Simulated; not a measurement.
## Run report: TaN, single-point calculation (part 3 of 3)

The same run, continued: TaN (P-62m, 6 atoms in the cell); DFT PBE+U, scalar-relativistic, plane waves, PAW, Ueff = 3 eV on Ta atom 1 d; Ueff = 3 eV on Ta atom 2 d; Ueff = 3 eV on Ta atom 3 d, spin-polarised; cutoff 420 eV, 4×4×6 k-mesh, Gaussian smearing of 0.05 eV, collinear spins. The structure derives from an entry of the Crystallography Open Database. It belongs to a series of runs on one base structure; here: random orbitals: random, high filling.

Geometry of the input (Å; fractional positions):
```
5.1960  0.0000  0.0000
-2.5980  4.4999  0.0000
0.0000  0.0000  2.9110
Ta 0.3333  0.6667  0.5000
Ta 0.6667  0.3333  0.5000
Ta 0.0000  0.0000  0.0000
N  0.3928  0.0000  0.0000
N  0.6071  0.6071  0.0000
N  -0.0000  0.3928  0.0000
```

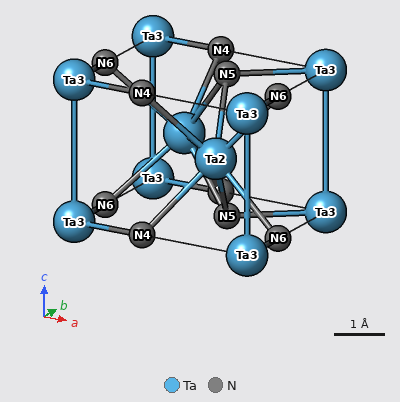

Fig. 1: The structure as given in the input (ball-and-stick view of the cell of the calculation, seen slightly off an axis; atoms are numbered from 1 in the order of the input).

## The program's output, continued
```
  k-point 1 ↑: bands = ["-49.7542", "-49.7091", "-49.1401", "-16.5288", "-16.5288", "-16.2407", "-16.1835", "-16.1835", "-16.1105", "-15.8077", "-15.8077", "-15.3269", "2.0076", "4.1907", "4.1907", "11.3728", "12.9430", "12.9430", "13.5617", "14.0642", "14.0642", "14.5128", "14.7852", "14.7852", "17.4259", "18.4431", "18.4431", "19.0510", "21.5401", "21.5401", "21.9677", "21.9677", "22.0910", "22.7813", "23.6087", "23.6087"]
  k-point 2 ↑: bands = ["-49.7305", "-49.6884", "-49.1208", "-16.6600", "-16.4890", "-16.4588", "-16.4588", "-16.0974", "-16.0974", "-15.8117", "-15.8117", "-15.6568", "3.1226", "3.9447", "3.9447", "11.8256", "12.3311", "12.3311", "13.2761", "13.2761", "13.3367", "15.0259", "15.0259", "15.1029", "17.7092", "17.7092", "19.9824", "21.6410", "21.6513", "21.6513", "22.2271", "22.2271", "23.2539", "23.4865", "23.4865", "23.9203"]
  k-point 51 ↓: bands = ["-49.7020", "-49.6907", "-49.1076", "-16.8213", "-16.7325", "-16.4516", "-16.3545", "-16.1470", "-16.0191", "-15.8193", "-15.7926", "-15.7887", "3.5294", "3.9224", "4.1790", "11.2745", "12.1667", "12.2554", "12.4570", "12.9795", "13.6992", "14.4714", "15.1376", "15.9538", "16.7806", "18.0000", "19.1014", "20.4990", "21.4609", "23.2288", "23.2735", "23.4020", "23.5573", "24.1512", "24.8104", "25.5134"]
Occupation matrices written to [file]
--- Löwdin populations: 6 sites ---
  site symbol       q [e]    m [muB]
     0     Ta     12.0929     0.0000
     1     Ta     12.0929     0.0000
     2     Ta     12.3364     0.0000
     3      N      5.7279    -0.0000
     4      N      5.7279     0.0000
     5      N      5.7279     0.0000
  spilling = 0.005445 (of n_electrons = 54.000000)
--- Occupation matrices: 3 shells (run DFT+U table (all-electron-ortho-atomic); ε = 4.51e-4) ---
  Ta0 d_5D: site group C3h (-6)
  Ta0 d_5D up     Tr n = 1.8189  λ = 0.300 0.300 0.383 0.383 0.453  [2× xz 0.50 E''(1.00) | 2× x2-y2 0.50 E'(1.00) | z2 1.00 A'(1.00)]
  Ta0 d_5D dn     Tr n = 1.8189  λ = 0.300 0.300 0.383 0.383 0.453  [2× xz 0.50 E''(1.00) | 2× x2-y2 0.50 E'(1.00) | z2 1.00 A'(1.00)]
  specified occupation → Ta0 d_5D up: matrix, ‖Δ‖_F = 1.0355, Tr Δ = +0.1811, displaced = 1.1083, d_λ = 0.9494; orbital distance = 1.2892
  specified occupation → Ta0 d_5D dn: matrix, ‖Δ‖_F = 0.7795, Tr Δ = -1.7189, displaced = 0.8595, d_λ = 0.7795; orbital distance = 0.0000
  Ta1 d_5D: site group C3h (-6)
  Ta1 d_5D up     Tr n = 1.8189  λ = 0.300 0.300 0.383 0.383 0.453  [2× xz 0.50 E''(1.00) | 2× x2-y2 0.50 E'(1.00) | z2 1.00 A'(1.00)]
  Ta1 d_5D dn     Tr n = 1.8189  λ = 0.300 0.300 0.383 0.383 0.453  [2× xz 0.50 E''(1.00) | 2× x2-y2 0.50 E'(1.00) | z2 1.00 A'(1.00)]
  specified occupation → Ta1 d_5D up: matrix, ‖Δ‖_F = 1.0355, Tr Δ = +0.1811, displaced = 1.1083, d_λ = 0.9494; orbital distance = 1.2892
  specified occupation → Ta1 d_5D dn: matrix, ‖Δ‖_F = 0.7795, Tr Δ = -1.7189, displaced = 0.8595, d_λ = 0.7795; orbital distance = 0.0000
  Ta2 d_5D: site group D3h (-6m2)
  Ta2 d_5D up     Tr n = 1.8750  λ = 0.336 0.336 0.353 0.353 0.497  [2× x2-y2 0.50 E'(1.00) | 2× xz 0.50 E''(1.00) | z2 1.00 A1'(1.00)]
  Ta2 d_5D dn     Tr n = 1.8750  λ = 0.336 0.336 0.353 0.353 0.497  [2× x2-y2 0.50 E'(1.00) | 2× xz 0.50 E''(1.00) | z2 1.00 A1'(1.00)]
  specified occupation → Ta2 d_5D up: matrix, ‖Δ‖_F = 1.0318, Tr Δ = +0.1250, displaced = 1.1125, d_λ = 0.9560; orbital distance = 1.3084
  specified occupation → Ta2 d_5D dn: matrix, ‖Δ‖_F = 0.8057, Tr Δ = -1.7750, displaced = 0.8875, d_λ = 0.8057; orbital distance = 0.0000
  Tr n, λ and their labels are of the run-group-symmetrised matrices; stabiliser: 24 of 24 elements of G0×{1,Θ} (closed), max defect 8.0e-6 at τ = 9.6e-5
```

## Summary

| quantity | value |
| --- | --- |
| outcome | converged |
| space group (tolerance 0.01 Å) | P-62m (189) |
| electrons treated | 54 |
| free energy | −30945.3557 eV |
| Fermi energy | 20.033 eV |
| gap on the k-point mesh | none (metallic) |
| net moment of the cell | 0.00 μB |
| integrated absolute moment | 0.00 μB |
| pressure | 7.71 GPa |
| largest force (length of the vector) | 0.046 eV/Å |
| hardware | 4 threads of AMD EPYC (Zen 3), 189 GiB of memory available, shared host |
| wall time | 2.2 min (CPU time 5.1 min) |
| peak memory | 0.56 GiB |

## Remarks

The program warns: starting moments were lost or changed; the typed occupations were not kept; the occupation matrices lower the symmetry. Spin–orbit coupling is left out, which matters for Ta. The cell is under a pressure of 7.7 GPa at this level, so it is not at its volume of zero pressure.
